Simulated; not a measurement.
GeSe: geometry relaxation (part 3 of 3)

Continued. System: GeSe (Fm-3m, 2 atoms in the cell). Method: DFT, PBE, dispersion d3bj, plane waves, PAW, no spin polarisation; cutoff 420 eV, 12×12×12 k-mesh, Gaussian smearing of 0.01 eV. The structure derives from a Materials Project entry. Some settings of this run were made unusual or wrong on purpose.

Geometry of the input (Å; fractional positions):
```
0.0000  2.7925  2.7925
2.7925  0.0000  2.7925
2.7925  2.7925  0.0000
Ge 0.0000  0.0000  0.0000
Se 0.5000  0.5000  0.5000
```

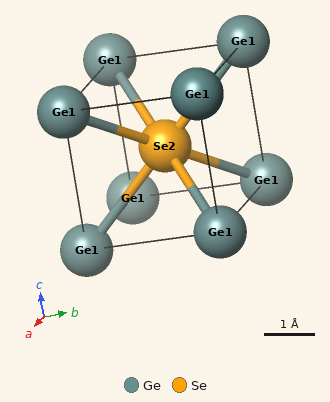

Fig. 1: The geometry at step 3 of the log (ball-and-stick view of the cell of the calculation, seen slightly off an axis; atoms are numbered from 1 in the order of the input).

## Output, continued
```
  k-point 2: bands = ["-38.1640", "-38.1640", "-38.1622", "-38.1622", "-38.1622", "-15.1939", "-15.1939", "-15.1905", "-15.1896", "-15.1896", "-4.8289", "3.2846", "7.6038", "7.6038", "8.3784", "12.8236", "12.8236", "12.8983", "16.0277"]
  k-point 71: bands = ["-38.1641", "-38.1638", "-38.1621", "-38.1621", "-38.1618", "-15.2010", "-15.1929", "-15.1885", "-15.1885", "-15.1832", "-3.1396", "1.5393", "4.3326", "4.3326", "9.0197", "11.0828", "15.5294", "15.5294", "17.2584"]
--- Relaxed structure (3 steps of the walk, 3 accepted, 1 SCFs on fresh bases) ---
  F+E_penalty+E_count = -9765.18300331 eV   max|allowed force component| = 1.604e-29 eV/Å   (the final SCF, on the basis selected at the relaxed cell)
  cell:  # Å, volume = 43.5347 Å³
    - [1.8088570716779347e-33, 2.79212742026044, 2.79212742026044]
    - [2.79212742026044, 1.9362414565953644e-33, 2.79212742026044]
    - [2.79212742026044, 2.79212742026044, 1.1974125118255042e-33]
  atoms:
    - { symbol: Ge, position: [1.4592774463858217e-37, -2.357294336718098e-37, -5.275849230299948e-37] }
    - { symbol: Se, position: [0.5, 0.5, 0.5] }
```

## Trajectory as extended XYZ (Å, eV, eV/Å), 4 frames, from step=1 to step=4
```
2
Lattice="0.0000 2.7925 2.7925 2.7925 0.0000 2.7925 2.7925 2.7925 0.0000" Properties=species:S:1:pos:R:3:forces:R:3 step=1 energy=-9765.18300 pressure_GPa=-0.03
Ge    0.0000    0.0000    0.0000    0.0000   0.0000   0.0000
Se    2.7925    2.7925    2.7925    0.0000   0.0000   0.0000
2
Lattice="0.0000 2.7919 2.7919 2.7919 0.0000 2.7919 2.7919 2.7919 0.0000" Properties=species:S:1:pos:R:3:forces:R:3 step=2 energy=-9765.18301 pressure_GPa=0.01
Ge    0.0000    0.0000    0.0000    0.0000   0.0000   0.0000
Se    2.7919    2.7919    2.7919    0.0000   0.0000   0.0000
2
Lattice="0.0000 2.7921 2.7921 2.7921 0.0000 2.7921 2.7921 2.7921 0.0000" Properties=species:S:1:pos:R:3:forces:R:3 step=3 energy=-9765.18301 pressure_GPa=-0.00
Ge    0.0000    0.0000    0.0000    0.0000   0.0000   0.0000
Se    2.7921    2.7921    2.7921    0.0000   0.0000   0.0000
2
Lattice="0.0000 2.7921 2.7921 2.7921 0.0000 2.7921 2.7921 2.7921 0.0000" Properties=species:S:1:pos:R:3:forces:R:3 step=4 energy=-9765.18300 pressure_GPa=0.00
Ge    0.0000    0.0000    0.0000    0.0000   0.0000   0.0000
Se    2.7921    2.7921    2.7921    0.0000   0.0000   0.0000
```

Cost: the run behind this (2 atoms in its input) took 50 s of wall time on one thread of Intel Xeon Platinum 8259CL (Skylake/Cascade Lake), with a peak memory of 0.5 GiB. The command was `dft run input.yaml --threads 1 --pin off --max-ram 3072MiB --backend cpu --events-out ev --progress --plain --runs-dir out`. The host was shared with other jobs. The program was a development build.
